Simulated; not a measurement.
## Electronic structure of CuI (slab) in real space

Input

```
crystal:
  lattice:
    - [4.082412059, 0.0, 0.0]
    - [-2.0412060295, 3.5354725518, 0.0]
    - [0.0, 0.0, 33.689935086]
  atoms:
    - { symbol: I, position: [0.6666666667, 0.3333333333, 0.4428079494] }
    - { symbol: Cu, position: [0.3333333333, 0.6666666667, 0.480293645] }
    - { symbol: Cu, position: [0.6666666667, 0.3333333333, 0.519706355] }
    - { symbol: I, position: [0.3333333333, 0.6666666667, 0.5571920506] }
  periodic: [true, true, false]
basis:
  ecutwfc: 500
kpoints:
  mp_grid: { grid: [9, 9, 1] }
hamiltonian:
  xc: r2scan
scf:
  occupations: { method: gaussian, width: 0.02 }
output:
  forces: true
  stress: true
  eigenvalues: true
  write_density: true
  write_potential: true
  elf: true
  volumetric_format: npy
relax:
  adjacent_minimum: "off"
  f_tol: 0.005
  max_steps: 50
  cell: { stress_2d_tol: 0.02 }
```

Launched as:

```sh
dft run input.yaml --threads 2 --pin off --max-ram 5120MiB --backend cpu --events-out ev --progress --plain --runs-dir out
```

The fields are those of the relaxed geometry.

Computed without spin polarisation.

The calculation used DFT r2SCAN, scalar-relativistic, plane waves, PAW.

The density is the valence pseudo-density of a PAW calculation; it isn't the true density close to the nuclei.

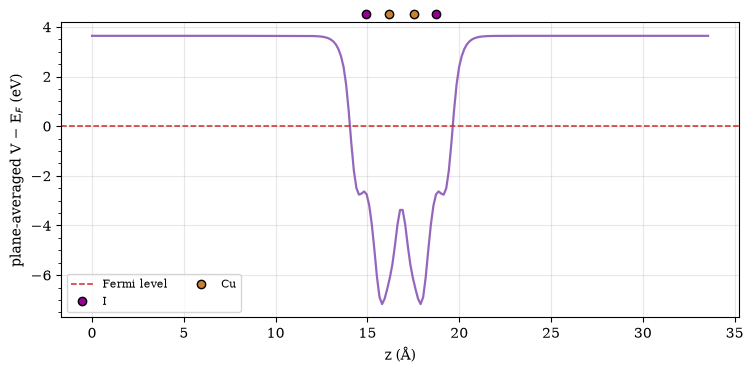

Figure 1. Plane average of the electrostatic potential (local pseudopotential plus Hartree) felt by an electron across the slab. Circles mark the heights of the atoms.

**How far above the Fermi level of the calculation is the vacuum level?**

3.6 eV. The slab has a gap, so where the Fermi level lies in it, or at its edge, is a convention, and this isn't a work function in the metallic sense.

**How thick is the slab, and how wide the vacuum?**

The outermost nuclei are 3.8 Å apart, in 4 atomic planes; the rest of the cell's height, 29.9 Å, is vacuum.

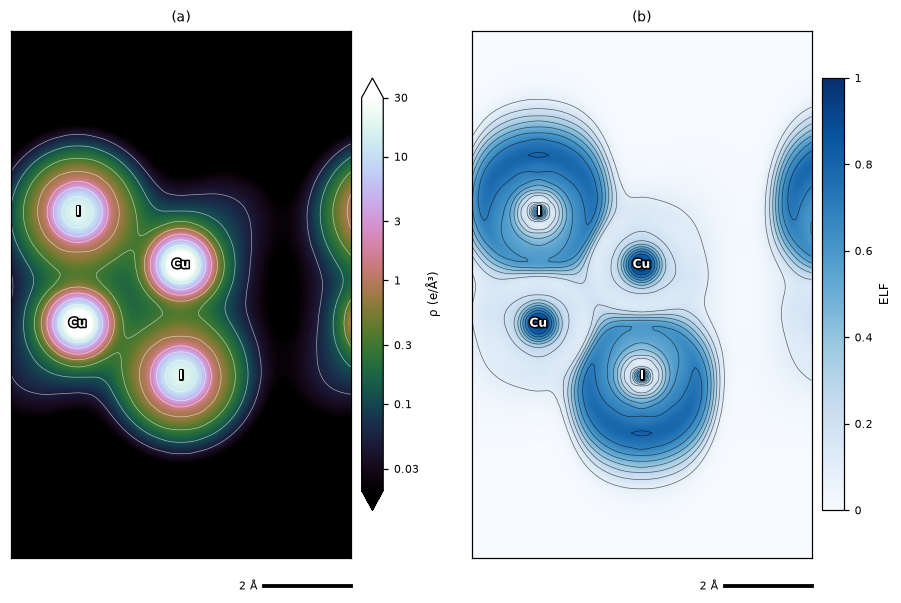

Figure 2. (a) valence pseudo-density; (b) ELF on the (110) plane of the calculation cell, a cut from vacuum to vacuum.

**What do the fields say about this system?**

- The plane passes through I and Cu nuclei.
- Cu–I (2.58 Å): the density is about 0.41 e/Å³ at the midpoint, with its minimum of 0.37 e/Å³ about 1.2 Å from Cu; the ELF is about 0.50 at the midpoint.
- Cu–I (2.68 Å): ρ at the midpoint is about 0.37 e/Å³, with its minimum of 0.32 e/Å³ about 1.2 Å from Cu; the ELF is about 0.55 at the midpoint.
- The density dies away to nearly zero in the vacuum.
- The features right at Cu lie inside the PAW spheres, where the map follows smoothed inner orbitals and isn't to be read closely.

Time and hardware: the r2SCAN cell relaxation behind this (4 atoms in its input) needed 74 s (wall time) on 2 threads of Intel Xeon 6975P-C (Granite Rapids), with a peak memory of 1.9 GiB. The host was shared, so the time is rough. The program was a development build.
